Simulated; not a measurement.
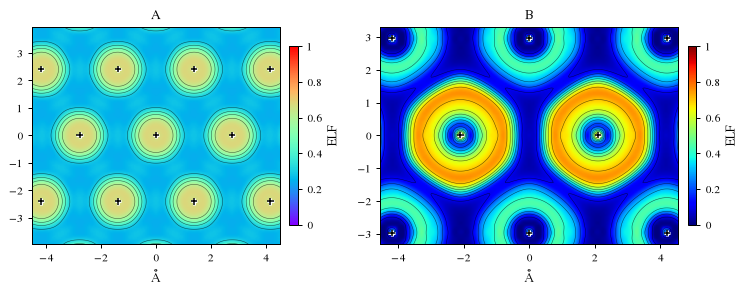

The ELF of 2 systems, each on a plane through atoms (crosses mark nuclei in the plane).

These are results of DFT, PBE, PAW with the program's default frozen-core files, scalar-relativistic, not measurements.

System 1: Pt, the (001) plane of the conventional cell. Space group R-3m; changed on purpose from its base cell (equal xy, yz and zx shear strains of -1 %, PAW files); computed pressure about 12 GPa in this cell.

```
Pt
1.0
     1.96769    0.00000   -1.96769
    -1.96769    1.96769    0.00000
     3.87664    3.87664    3.87664
Pt
3
Direct
  0.00000 0.00000 0.00000
  0.66667 0.33333 0.33333
  0.33333 0.66667 0.66667
```

System 2: TlI, the (011̄) plane of the conventional cell. Space group Pm-3m.

**Which map belongs to which system?**

Panel A is system 1, Pt: the plane holds Pt. Pt–Pt (2.78 Å): the ELF is about 0.30 at the midpoint: no localised pair shows between them. Panel B is system 2, TlI: the plane holds Tl and I. Tl–I (3.64 Å): the ELF peaks at about 0.75 in the valence shell of I, 1.3 Å from its nucleus, and drops to about 0.10 between the two atoms.

Run times: of two timed runs behind this, the shorter needed 3.3 s of wall time and the longer 4.7 s, on one thread of AMD EPYC 7R43 (Zen 3) or Intel Xeon 6975P-C (Granite Rapids). The hosts were shared with other jobs. The program was a development build.
